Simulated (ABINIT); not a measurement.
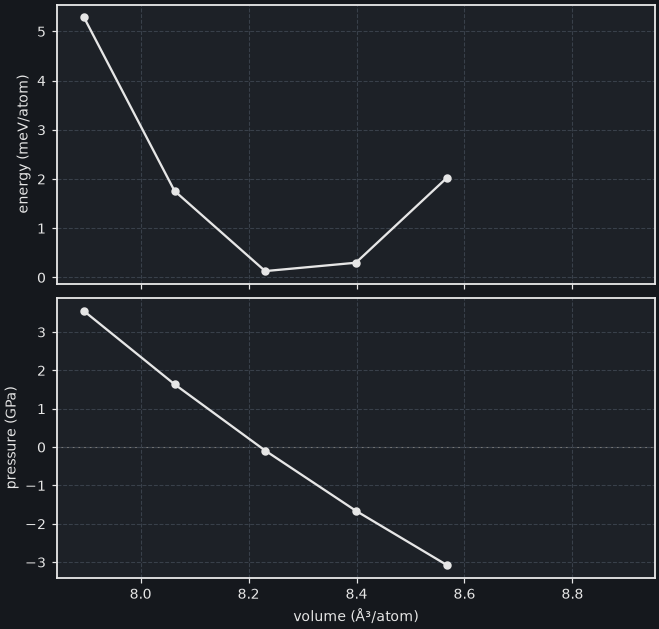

The plot gives the computed energy and pressure against volume for Li₂O, space group Fm-3m (No. 225).

Cell as given: a = 3.291 Å, b = 3.291 Å, c = 3.291 Å, α = 60.00°, β = 60.00°, γ = 60.00°; 3 atoms.

How it was computed, with ABINIT 10.8.3: plane-wave DFT, no spin polarisation; energies at scaled volumes of the given cell, shape and fractions fixed, counted from the fit's minimum, third-order Birch-Murnaghan fit. Level: PBE.

- k mesh: 10×10×10
- occupations: Fermi–Dirac
- smearing width: 0.05 eV
- potentials: JTH PAW PBE v2.0
- wave cutoff: 625.9 eV
- program settings: ecut fine grid 1224.51 eV

The points at volume 8.7347 Å³/atom and 8.9027 Å³/atom are left out of the plot. What values does the calculation give there?

```
volume (Å³/atom)  energy (meV/atom)  pressure (GPa)
          8.7347               5.25           -4.36
          8.9027               9.70           -5.53
```

Note: pressures at fixed basis lie under the slope of the energies.

The PBE equation of state behind this (3 atoms in its input) took 81 s of wall time on one thread of Arm Neoverse V2. Launch command: `abinit run.abi > log 2>&1`. The host was shared, so the time is rough.
